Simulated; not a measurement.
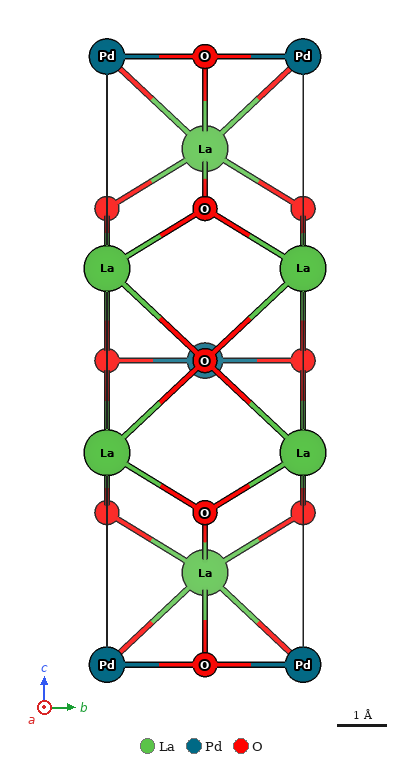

View along the a axis, drawn as a ball-and-stick model. The frame is the conventional unit cell; atoms at its boundary are shown with their periodic copies.

Cell parameters: a = 4.08 Å, b = 4.08 Å, c = 12.67 Å, α = 90.00°, β = 90.00°, γ = 90.00°.

Sticks mark La–O up to 3.27 Å, O–Pd up to 2.67 Å (cut-off distances).

The composition is La$_{2}$PdO$_{4}$.

Identify the Bravais lattice.

Body-centred tetragonal.

What surrounds each La atom?

Eight O in a distorted cubic arrangement at about 2.4 to 2.8 Å.

What surrounds each Pd atom?

Four O in a square planar arrangement at about 2.0 Å.

Is the bonded network molecular, chain-like, layered or three-dimensional?

The bonds build a three-dimensional framework.

The initial geometry was a structure based on an entry of the Crystallography Open Database, with elements exchanged, so it need not be a known form of the compound. The geometry comes from a coarse first relaxation with DFT PBE, scalar-relativistic, plane waves, PAW.

Cost: the PBE cell relaxation behind this (7 atoms in its input) took 53 s on 8 threads of Intel Xeon Platinum 8259CL (Skylake/Cascade Lake), with a peak memory of 0.95 GiB. The host was shared, so the time is rough. The program was a development build.
